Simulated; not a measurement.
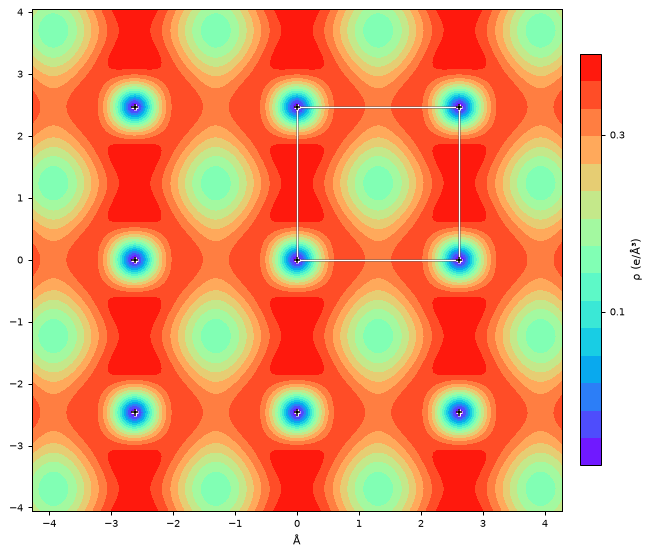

The valence electron density on a plane through atoms (crosses mark nuclei in the plane).

Method: Kohn-Sham DFT of a periodic cell, LDA, built-in PAW.

Candidates:
A. Si, a = 2.62 Å, b = 2.62 Å, c = 2.47 Å, α = 90.00°, β = 90.00°, γ = 120.00°. Space group P6/mmm; a cell that goes back to a database of computed crystals (as listed there, or changed since), not necessarily the ambient phase.
B. Al, a = 3.99 Å, b = 3.99 Å, c = 3.99 Å, α = 90.00°, β = 90.00°, γ = 90.00°. Space group Fm-3m.

> Which candidate gave the map?

Candidate A: Si on the (100) plane of the conventional cell, which holds Si. Si–Si (2.47 Å): ρ at the midpoint is about 0.45 e/Å³.

Cost: of two timed runs behind this, the shorter took 0.61 s of wall time and the longer 1.5 s, on 1 to 2 threads of Intel Xeon Platinum 8259CL (Skylake/Cascade Lake) or Intel Xeon at 2.3 GHz. Shared hosts; development build.
